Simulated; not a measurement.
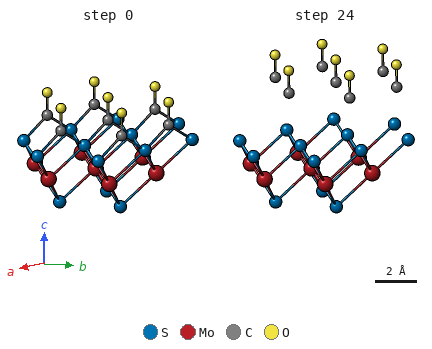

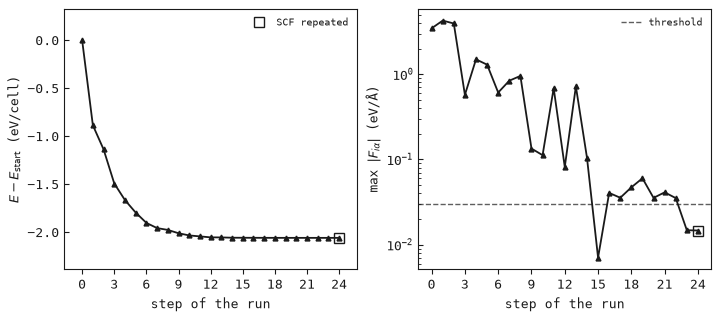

First and last geometry of a constrained relaxation of a slab of composition Mo2CS4O (cut from the R-3m phase), with the history of the run. A ball-and-stick model of the atoms within 5.0 Å of the atom that moves most (axes of the 3 × 3 repeat of the cell, outlined in the plane, without the vacuum), seen from a free direction.

Case: CO put at a bridge S-S site. The slab is the (0 0 1) face of MoS2 with CO on it. 3 atoms are held fixed.

Level of theory: DFT PBE+D3(BJ), scalar-relativistic, plane waves, PAW.

Input
```yaml
crystal:
  lattice:
    - [3.1334577141, 0.0, 0.0]
    - [-1.5667288571, 2.7136539821, 0.0]
    - [0.0, 0.0, 29.3146875005]
  atoms:
    - { symbol: S, position: [0.0, 0.0, 0.2899570394] }
    - { symbol: Mo, position: [0.6666666667, 0.3333333333, 0.3446358784] }
    - { symbol: S, position: [0.3333333333, 0.6666666667, 0.3993147174] }
    - { symbol: S, position: [0.6666666667, 0.3333333333, 0.4937580586] }
    - { symbol: Mo, position: [0.3333333333, 0.6666666667, 0.5485569681] }
    - { symbol: S, position: [0.0, 0.0, 0.6034033807] }
    - { symbol: C, position: [0.5, 1.0, 0.6381982254] }
    - { symbol: O, position: [0.5, 1.0, 0.6774277072] }
basis:
  ecutwfc: 420
kpoints:
  mp_grid: { grid: [9, 9, 1] }
hamiltonian:
  xc: pbe
  dispersion: d3bj
scf:
  occupations: { method: gaussian, width: 0.1 }
output:
  forces: true
  eigenvalues: true
  write_density: true
  write_potential: true
  elf: true
  volumetric_format: npy
relax:
  adjacent_minimum: "off"
  f_tol: 0.03
  max_steps: 70
  constraints: [{ sites: [0, 1, 2] }]
efield:
  axis: 3
  dipole_correction: true
  ramp_width: 0.04
```

Command:
```bash
dft run input.yaml --threads 2 --pin off --max-ram 5120MiB --backend cpu --events-out ev --progress --plain --runs-dir out
```

### Read the history and describe the run.

It converged. Over 23 accepted moves (24 points after the start) the energy falls by 2.058 eV per cell of the calculation. The largest force component left free by the constraints goes from 3.5 to 0.015 eV/Å. 1 step only repeated the SCF at the same geometry. The forces were under the threshold at step 15 (counted from 0), but the run went on from there. The largest moves, 2.27 Å, are those of C7 and O8. C7 goes at 23° to the normal (+c side). By element the largest moves are C 2.27 Å, O 2.25 Å, S 0.01 Å, Mo 0.01 Å. The lattice vectors keep their values. Among the contacts that change: S6–C7 1.870 → 3.601 Å, C7–O8 1.150 → 1.136 Å. Near contacts open, among them: S6–C7 (1.87 → 3.60 Å). The run took 5.3 min on 2 threads of Intel(R) Xeon(R) Platinum 8259CL CPU @ 2.50GHz (Skylake/Cascade Lake), with other jobs on the host, peak memory 0.8 GiB.

Limits of the set-up: the periodic images lie only 3.1 Å apart, so the values are limited by the cell's size.
